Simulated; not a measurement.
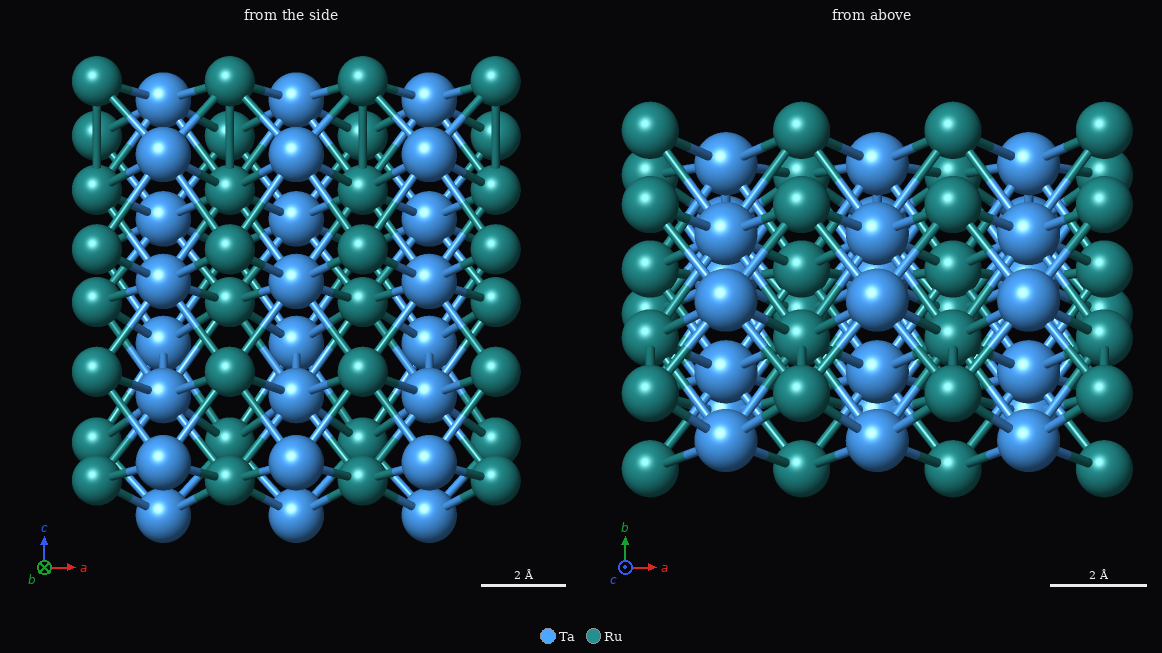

A ball-and-stick picture of a periodic slab, seen from the side and from above. The surface normal points up in side views; the vacuum is left out. 3×1 cells are drawn in the plane, with atoms at the edges repeated.

The cell holds 8 Ta, 8 Ru. The slab was cut from bulk TaRu (Pm-3m).

What height do the atoms span?

About 10 Å from the lowest to the highest atom.

Give the Miller indices of the face.

(2 1 0).

Level of theory and settings: unnamed code, DFT PBE, scalar-relativistic, plane waves, PAW, a cutoff energy of 420 eV, k-mesh 11×5×1, Gaussian smearing of 0.1 eV, no spin polarisation.

Estimate the work function for the two faces.

4.06 eV at the top and 4.03 eV at the bottom.

The structure was taken from a structure based on an entry of the Crystallography Open Database, from which, or from its relaxed cell, a slab was cut. The atoms were relaxed in a fixed cell with the program, DFT PBE, scalar-relativistic, plane waves, PAW.

The PBE relaxation behind this (16 atoms in its input) took 11 min (wall time) on 8 threads of Arm Neoverse V2, with a peak memory of 3.5 GiB. The host was shared, so the time is rough. The program was a development build.
